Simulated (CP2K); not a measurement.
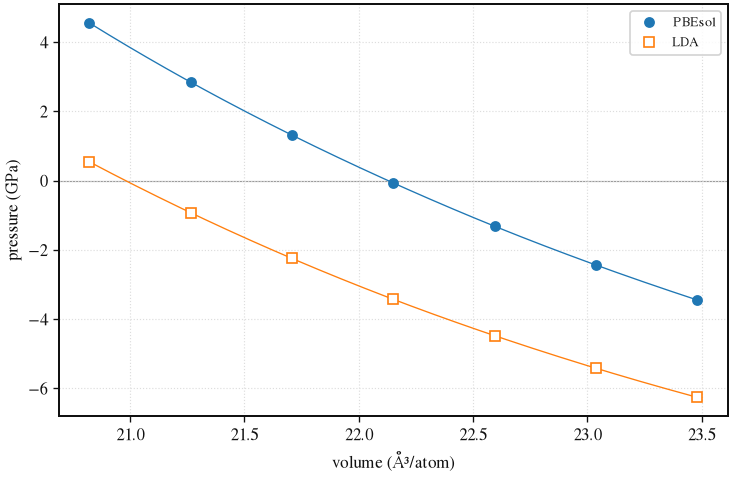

Calculation (CP2K 2026.2): DFT in Gaussian orbitals with a plane-wave density, no spin polarisation; energies at scaled volumes of the given cell, shape and fractions fixed, counted from the fit's minimum, third-order Birch-Murnaghan fit. All runs: no spin polarisation.

k mesh 8×8×8; occupations Fermi–Dirac; density cutoff 6123 eV.

**Figure.** Pressure against volume, with one curve for each functional, for GeSe (space group Fm-3m).

Settings that differ: PBEsol: potentials GTH-PBE-with-UZH-TZVP-basis, smearing width 0.01 eV; LDA: potentials GTH-PADE-with-UZH-TZVP-basis, smearing width 0.05 eV.

The fitted equilibrium volumes, smallest first, are LDA 20.981, PBEsol 22.127 Å³/atom. The fitted bulk moduli, smallest first, are PBEsol 65.9, LDA 71.1 GPa. For PBEsol, the pressure falls from 4.55 GPa at volume 20.82 Å³/atom to −3.45 GPa at 23.48 Å³/atom, and changes sign near 22.13 Å³/atom. For LDA, the pressure falls from 0.54 GPa at volume 20.82 Å³/atom to −6.26 GPa at 23.48 Å³/atom, and changes sign near 20.99 Å³/atom.

Wall time of the runs with 2 atoms in the input: LDA equation of state, 58 s on one thread of AMD EPYC 9R45 (Zen 5); PBEsol equation of state, 2.7 min on one thread of Intel Xeon Platinum 8259CL (Skylake/Cascade Lake). Each time covers all that its run computed. The hosts were shared with other jobs.
